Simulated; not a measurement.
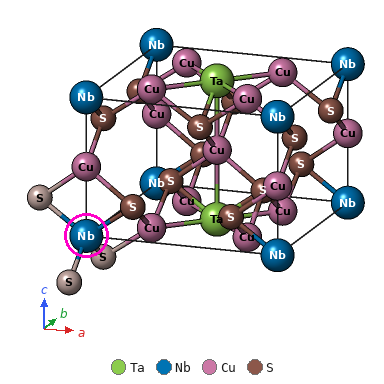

The figure gives a ball-and-stick picture of the atoms, viewed slightly off an axis. Thin lines show the conventional unit cell, with boundary atoms drawn in all their periodic places. The neighbours of the ringed atom that lie outside the box are added in fainter colours.

Cell constants: a = 7.763 Å, b = 7.763 Å, c = 5.489 Å, α = 90.00°, β = 90.00°, γ = 90.00°.

The composition is TaNbCu$_{6}$S$_{8}$.

Question: Determine the space group.

Answer: P-4m2 (No. 115).

Question: What sits at the ringed site, and what is around it?

Answer: It is the only niobium atom in the cell, bonded to four S in a tetrahedral arrangement at about 2.3 Å.

The starting point was a structure listed in the Materials Project. Earlier steps of the study may have refined or changed the cell and positions. It was run through an electronic-structure code as a DFT input.

Time and hardware: the HSE06 single point behind this (16 atoms in its input) took 3.2 min (wall time) on one NVIDIA H100 GPU, with 2 threads of AMD EPYC 7R13 (Zen 3). The host was shared with other jobs. The program was a development build.
